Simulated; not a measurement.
NaSbSe$_{2}$. A set of calculations on one system.

Space group P4/mmm. No gap opens at this level; semilocal functionals can close small gaps. The cell comes from a database of computed structures, not from a measurement.

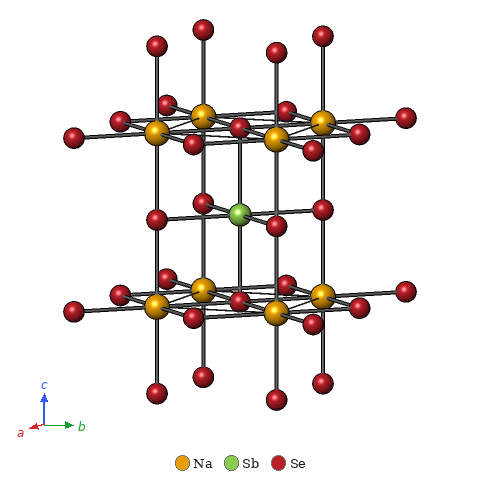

The conventional cell.

```yaml
crystal:
  lattice:
    - [4.18140, 0.00000, 0.00000]
    - [0.00000, 4.18140, 0.00000]
    - [0.00000, 0.00000, 5.71458]
  atoms:
    - { symbol: Na, position: [0.00000, 0.00000, 0.00000] }
    - { symbol: Sb, position: [0.50000, 0.50000, 0.50000] }
    - { symbol: Se, position: [0.00000, 0.00000, 0.50000] }
    - { symbol: Se, position: [0.50000, 0.50000, 0.00000] }
```

Computed with an electronic-structure code, DFT PBE, scalar-relativistic, plane waves, PAW.

Core electrons are frozen (PAW), so the maps are meaningful between the atoms, not at the nuclei.

### 1. Bonding charge

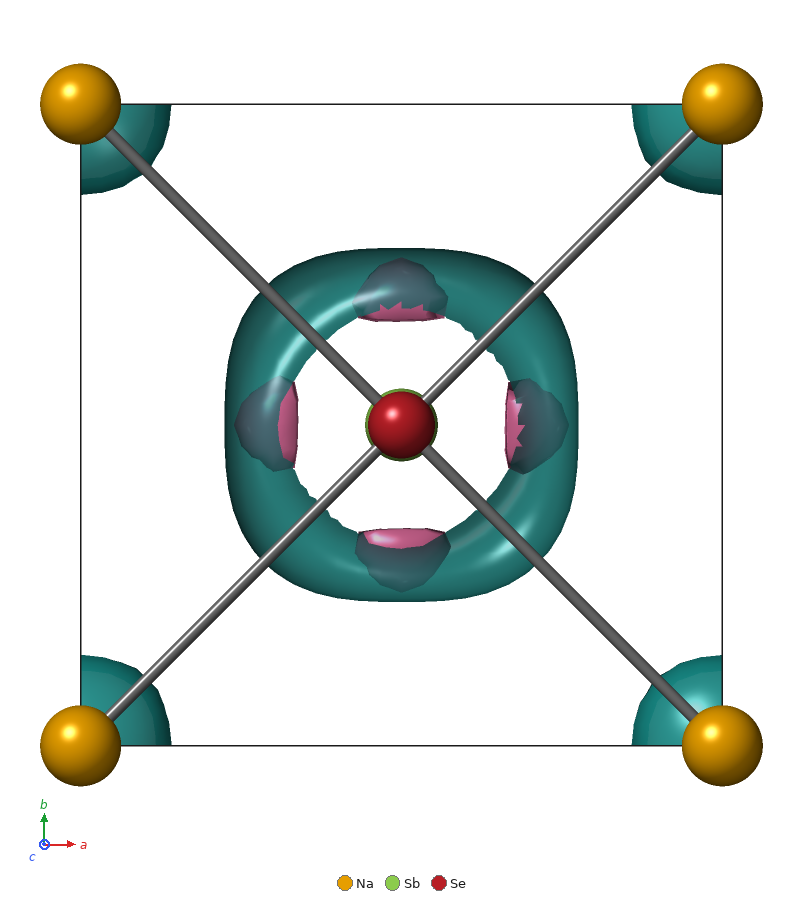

Bonding charge density, ρ(crystal) − Σ ρ(neutral atoms): teal surfaces at +0.04 and pink ones at −0.04 e/Å³, in the conventional cell seen along the c axis (the regions close to the nuclei are left out). Cores are masked to 1.0 Å (Na), 0.9 Å (Sb) and 0.8 Å (Se).

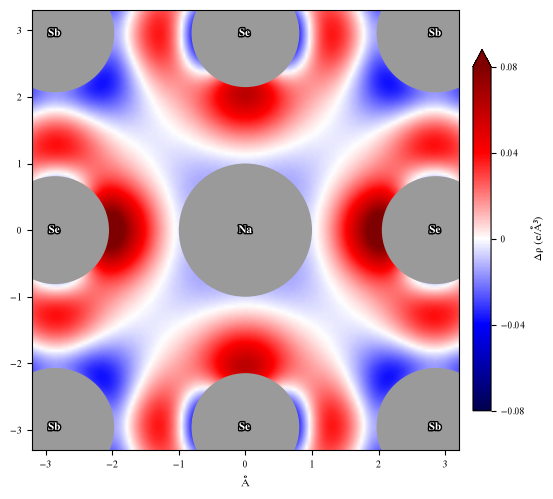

The same field as a map on the (11̄0) plane of the conventional cell, with grey discs over the atomic cores.

Where does charge go when the atoms form this crystal?

Answer. Na–Se (2.86 Å): Δρ is +0.03 e/Å³ at the midpoint. Sb–Se (2.86 Å): Δρ is +0.03 e/Å³ at the midpoint. Over the whole cell, outside the masked cores, the largest gain lies at the edge of the masked core of Se, and the largest loss, 0.04 e/Å³, lies 1.0 Å from an antimony nucleus. In all about 0.17 e an atom is rearranged against the free atoms. Bader charges: Na +0.82, Sb +0.88 and Se −0.95 to −0.76 e.

### 2. One group of states

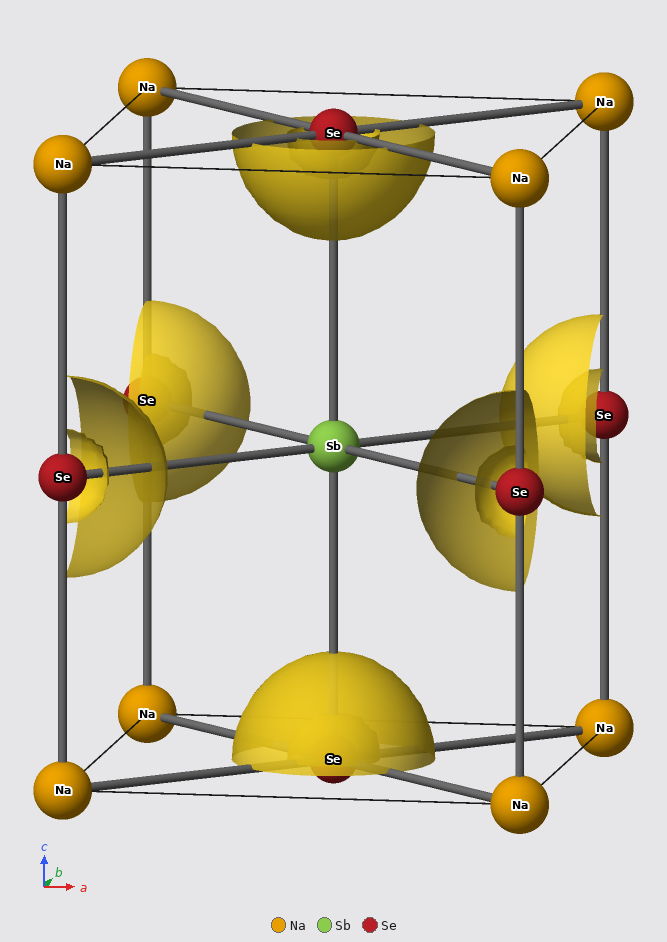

Density of the Kohn–Sham states from −13.5 to −11.4 eV about the Fermi level (a separate group of bands), scaled to one electron a cell: yellow surface at 0.05 1/Å³, in the conventional cell seen slightly off an axis.

Describe these states.

Answer. Löwdin projections on the PAW files' atomic orbitals give Se 4s (80 %).
- In space (atomic cells sized by Bader volumes) the density divides as Se about 90 %, Sb about 10 % and Na little.
- The group holds 4 electrons when full, in the cell of the calculation (4 atoms).

### 3. Doping

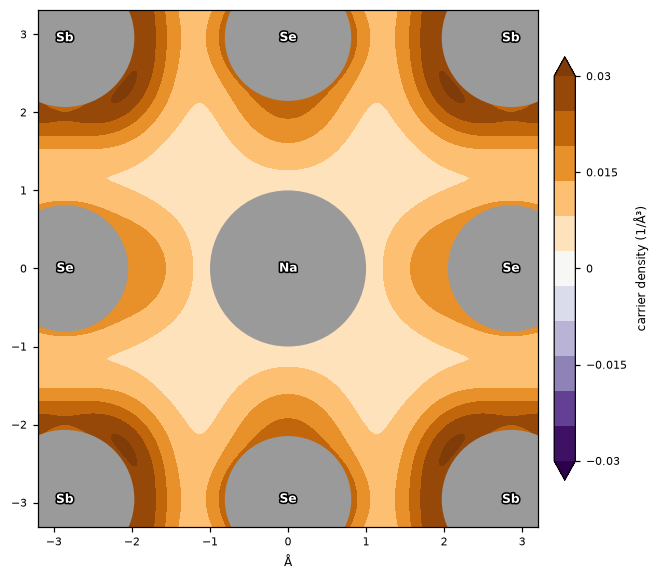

*Where the extra electron sits when 0.5 electron is added to the 4-atom cell of the calculation (uniform compensating background, atoms fixed); the change of density for each carrier, counted positive where the carrier is: a map on the (110) plane of the conventional cell, with grey discs over the atomic cores. Cores are masked to 1.0 Å (Na), 0.9 Å (Sb) and 0.8 Å (Se).*

On which atoms does the carrier sit?

Answer. Summed over atomic cells sized by the Bader volumes, the added electron divides as Se about 60 %, Sb about 35 % and Na little; the most favoured element is Sb, which fills 25 % of the volume. Over the whole cell, outside the cores, it is densest 1.0 Å from an antimony nucleus. The counter-flow of charge adds up to under 0.1 e for each carrier. These are shares of the net change, screening included; the states that take the carrier can be more concentrated. This is very heavy doping, far beyond the dilute limit.

### 4. Moving an atom

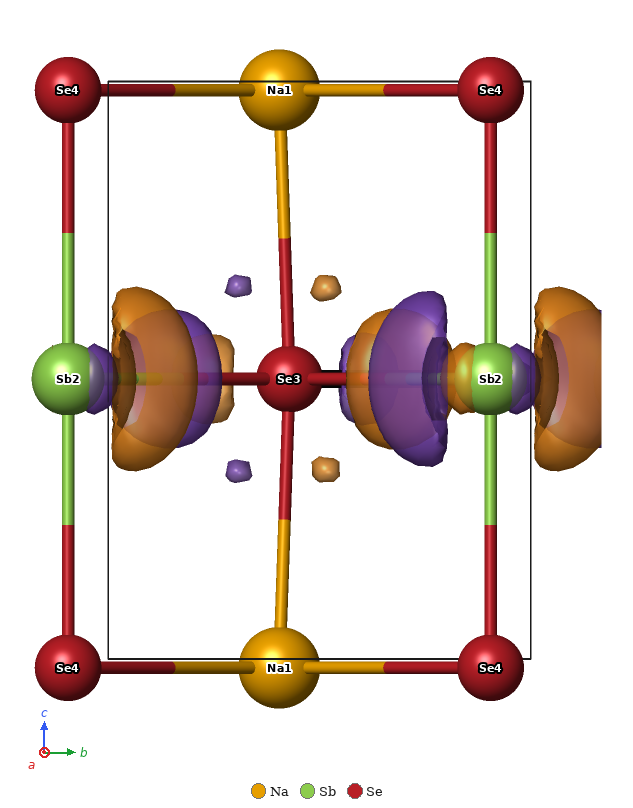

Se3 was moved by 0.10 Å along [0 1 0] in the axes of the cell drawn (arrow, not to scale). Change of the density less the rigid motion of the neutral atom's own density: orange surfaces at +0.006 and purple ones at −0.006 e/Å³, in the cell of the calculation (origin moved) seen along the a axis.

Describe the electronic response.

Answer. About 0.07 e is rearranged in the cell. Outside the cores the largest gain, 0.014 e/Å³, lies 1.0 Å from a selenium nucleus, and the largest loss lies at the edge of the masked core of Se.

What restoring force does the calculation give for this move?

Answer. The force on it changes by 0.10 eV/Å along the move, in its direction: the position is unstable to this sublattice shift.

Run times: 27 s (base cell), 5.2 s (state densities), 28 s (electron) and 35 s (moved atom), on 1 thread of Intel(R) Xeon(R) 6975P-C (Granite Rapids), on a shared host.
